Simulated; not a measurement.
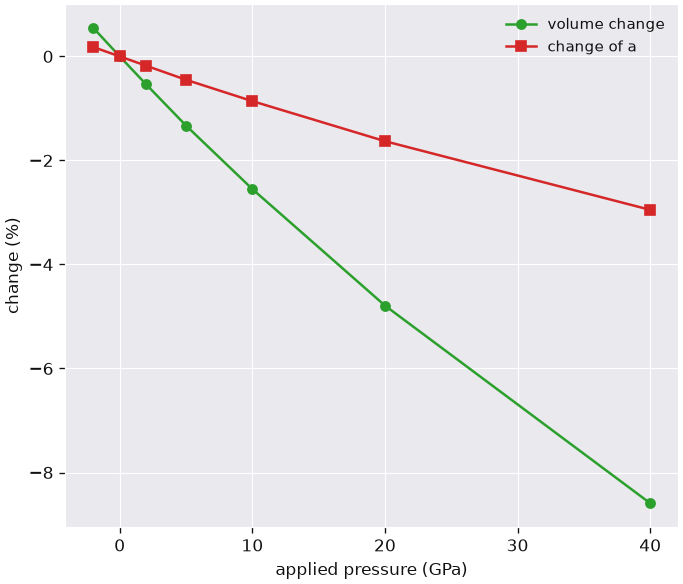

Plotted: volume change and change of a against applied pressure for Re, space group P6_3/mmc (No. 194).

Starting cell:
```yaml
crystal:
  lattice:
    - [2.77670, 0.00000, 0.00000]
    - [-1.38840, 2.40470, 0.00000]
    - [0.00000, 0.00000, 8.95050]
  atoms:
    - { symbol: Re, position: [0.00000, 0.00000, 0.00000] }
    - { symbol: Re, position: [0.33333, 0.66667, 0.25000] }
    - { symbol: Re, position: [0.00000, 0.00000, 0.50000] }
    - { symbol: Re, position: [0.66667, 0.33333, 0.75000] }
```

Computed with an electronic-structure code: volume, enthalpy and cell of a crystal along a series of hydrostatic pressures at zero temperature, keeping its symmetry; changes are against the given cell; the k mesh follows the cell and the gap; plane waves with PAW datasets, Γ-centred k mesh. Level: PBE, no spin polarisation.

- wave cutoff: 420 eV
- occupations: Gaussian
- k mesh at zero pressure: 18×18×6
- smearing width at zero pressure: 0.1 eV

The change of b equals the change of a.

> How does the volume change vary with applied pressure?

It falls from 0.55 % at applied pressure −2 GPa to −8.59 % at 40 GPa.

> Read off the course of the change of a.

It falls from 0.18 % at applied pressure −2 GPa to −2.95 % at 40 GPa.

The computed values:

```tsv
applied pressure (GPa)	volume change (%)	change of a (%)
-2	0.55	0.18
0	0.00	0.00
2	-0.54	-0.18
5	-1.33	-0.45
10	-2.55	-0.86
20	-4.79	-1.63
40	-8.59	-2.95
```

Run times: 7 timed runs behind this (inputs of 4 atoms) took 14 to 87 s of wall time each (median 31 s), on one thread of AMD EPYC 7R43 (Zen 3) or Intel Xeon 6975P-C (Granite Rapids). Among them: PBE cell relaxation, 87 s. Launch command: `dft run input.yaml --threads 1 --pin off --max-ram 2560MiB --backend cpu --events-out ev --progress --plain --runs-dir out`. The hosts were shared, and the program was a development build.
